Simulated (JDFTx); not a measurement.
**MgSe: 7 runs along one coordinate**

System: MgSe (2 atoms in the cell).
Method: Kohn-Sham DFT of a periodic cell, PBE, PseudoDojo-SR-PBE-0.5-standard, no spin polarisation (JDFTx 1.7.0 (patched build)).

The 7 runs differ only in the geometry, by an even scaling of the cell at fixed fractional positions. The structure derives from a Materials Project entry.

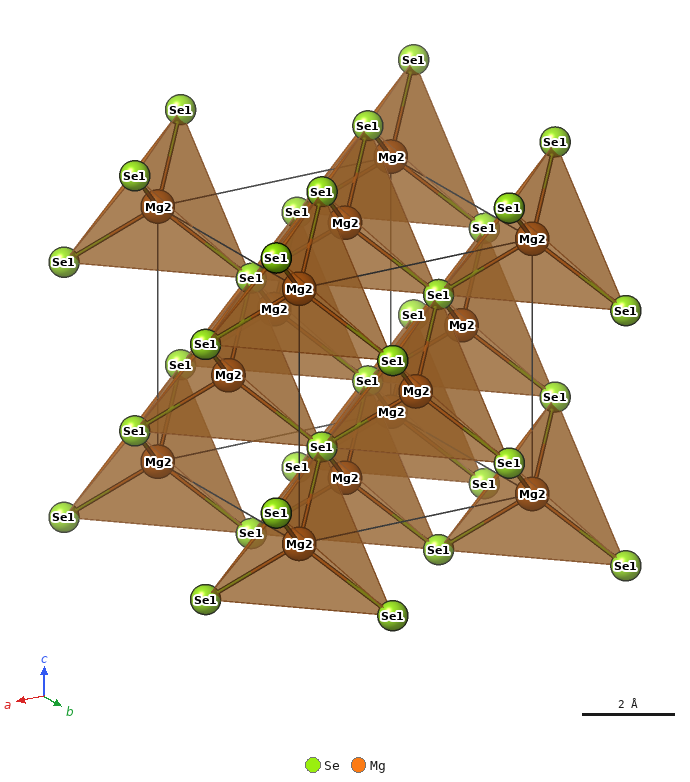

Figure 1. The structure of run 4 (polyhedral view of the cell 4 times as large as that of the calculation, set on its symmetry axes, seen at an oblique angle; polyhedra are completed across the faces of the cell; atoms are numbered from 1 in the order of the input).

## Input of run 4
```
lattice \
    0.0000000000     5.6104602259     5.6104602259 \
    5.6104602259     0.0000000000     5.6104602259 \
    5.6104602259     5.6104602259     0.0000000000
coords-type Lattice
ion Se     0.7500000000     0.7500000000     0.7500000000 1
ion Mg     0.0000000000     0.0000000000     0.0000000000 1

ion-species pseudo/Se.upf
ion-species pseudo/Mg.upf
elec-cutoff 43 344
elec-ex-corr gga-PBE
kpoint-folding 8 8 8
elec-smearing Fermi 0.0018374661
elec-n-bands 19
electronic-SCF nIterations 100 energyDiffThreshold 1e-09
electronic-minimize nIterations 30 energyDiffThreshold 1e-7
forces-output-coords Cartesian

dump-name run.$VAR
dump End Ecomponents EigStats BandEigs Kpoints Forces Stress
```

Command:
```bash
jdftx -c 1 -i MgSe.in -o MgSe.out
```

Run 6 differs from it as follows:
```diff
-    0.0000000000     5.6104602259     5.6104602259 \
-    5.6104602259     0.0000000000     5.6104602259 \
-    5.6104602259     5.6104602259     0.0000000000
+    0.0000000000     5.6842905375     5.6842905375 \
+    5.6842905375     0.0000000000     5.6842905375 \
+    5.6842905375     5.6842905375     0.0000000000
```

## Results, with one run withheld

```csv
run,volume per atom (Å³),"free energy per atom, from the lowest run given (meV)",pressure (GPa),gap on the mesh (eV)
1,24.600,33.62,4.96,2.93
2,25.123,19.53,3.66,2.83
3,25.646,9.48,2.49,2.74
4,26.170,3.08,1.42,2.65
5,26.693,0.00,0.46,2.57
6,27.216,?,?,?
7,27.740,2.55,−1.21,2.41
```

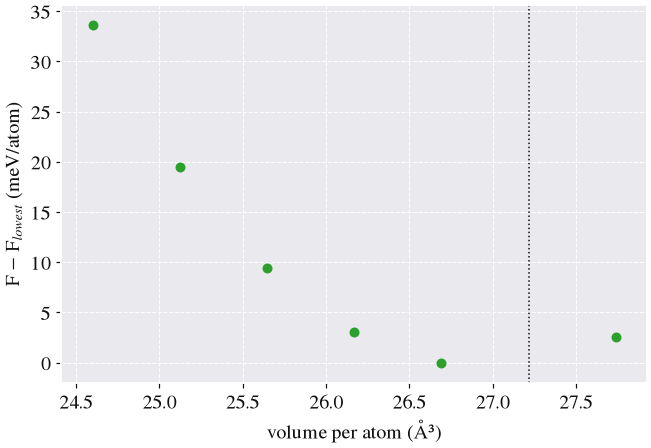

Figure 2. Free energy per atom of the runs given; the dotted line marks run 6.

Estimate the energy of run 6 from the others.

A cubic polynomial in V^(−2/3) (the Birch–Murnaghan form), fitted to the 6 runs given, misses them by under 0.01 meV per atom. With x = V^(−2/3) − 0.11405 Å⁻², it reads F = 5.1914 + 3924.5 x + 6.896e+05 x² + 3.0603e+05 x³ (meV per atom). At run 6 it gives −0.08 meV per atom, and the run itself gives −0.09. The slope of the fit gives a pressure −dF/dV of −0.40 GPa there, and the run prints −0.41 GPa. The fit has its minimum at 26.968 Å³ per atom, where V d²F/dV² gives 44.9 GPa: the bulk modulus at this level, since symmetry fixes the shape and the positions. The gap on the mesh goes, without turning, from 2.93 eV in run 1 to 2.41 eV in run 7; run 6 has 2.49 eV. These are gaps of this functional on this mesh, which can miss the band edges; they aren't the measured gap.

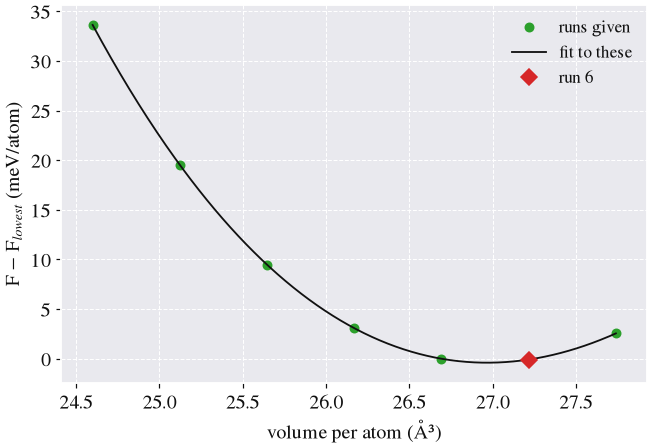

Figure 3. The fit and the withheld run.

## Some lines of the output (run 6)
```
[...]
unit cell volume = 367.332
     Etot =     -170.8558807532403989
        F =     -170.8558807532404273
	HOMO-LUMO gap: +0.091413
	Optical gap  : +0.091413 at state 0 ( [ +0.000000 +0.000000 +0.000000 ] spin 0 )
```

Cost: 7 timed runs behind this (PBE equation of state; inputs of 2 atoms) took 2.1 min of wall time each, on one thread of Arm Neoverse V1. The hosts were shared with other jobs.
